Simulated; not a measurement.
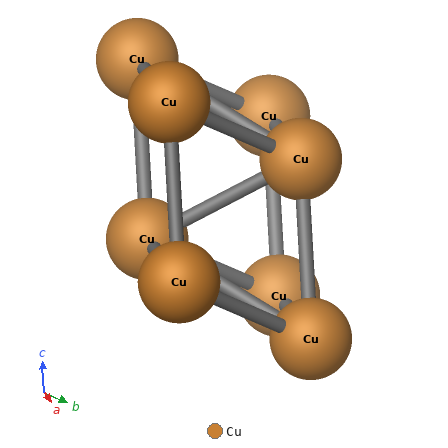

System: Cu, space group I4/mmm (No. 139). The picture shows the cell.

The given structure:
```xyz
1
Lattice="-1.4428 1.4428 1.3761 1.4428 -1.4428 1.3761 1.4428 1.4428 -1.3761" Properties=species:S:1:pos:R:3 pbc="T T T"
Cu    0.0000    0.0000    0.0000
```

How it was computed, with an electronic-structure code: deformation of a crystal at fixed volume, lengths along the axis scaled against those across it, fractional coordinates fixed, by plane-wave density functional theory with PAW datasets, free energies less that of the undisturbed cell; scalar-relativistic. Level: PBEsol, no spin polarisation.

- wave cutoff: 420 eV
- k mesh: 26×26×26
- occupations: Gaussian
- smearing width: 0.15 eV
- k shift: (0, 0, 0) (mesh steps)
- start: as given
- path: tetragonal
- axis direction: (0, 0, 1) (Cartesian unit vector)

Describe the result: the energy change against relative axial ratio. The relative axial ratio takes the values 0.85, 0.92, 1.00, 1.20.

The energy change falls from 25.65 meV/atom at relative axial ratio 0.85 to −8.65 meV/atom at 1.20.

```
axial ratio relative to the start  energy change (meV/atom)
                             0.85                     25.65
                             0.92                      3.12
                             1.00                      0.00
                             1.20                     -8.65
```

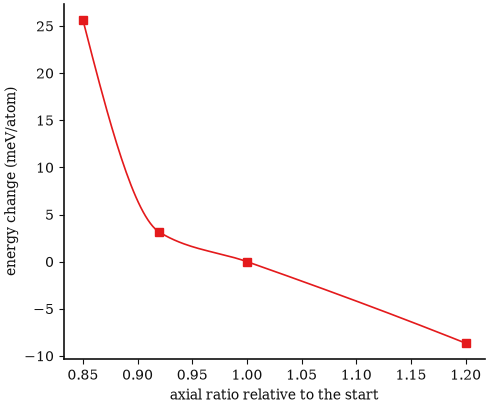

Keep in mind: reference crystal is not relaxed; the atomic fractions, and in a volume scan the shape, are frozen while scaling, which makes layered, chain and framework solids too stiff.

Time and hardware: 4 of the runs behind this (PBEsol single point) needed 9 to 12 s of wall time each, on one thread of AMD EPYC 7R43 (Zen 3). Launch command: `dft run input.yaml --threads 1 --pin off --max-ram 2560MiB --backend cpu --events-out ev --progress --plain --runs-dir out`. The hosts were shared, and the program was a development build.
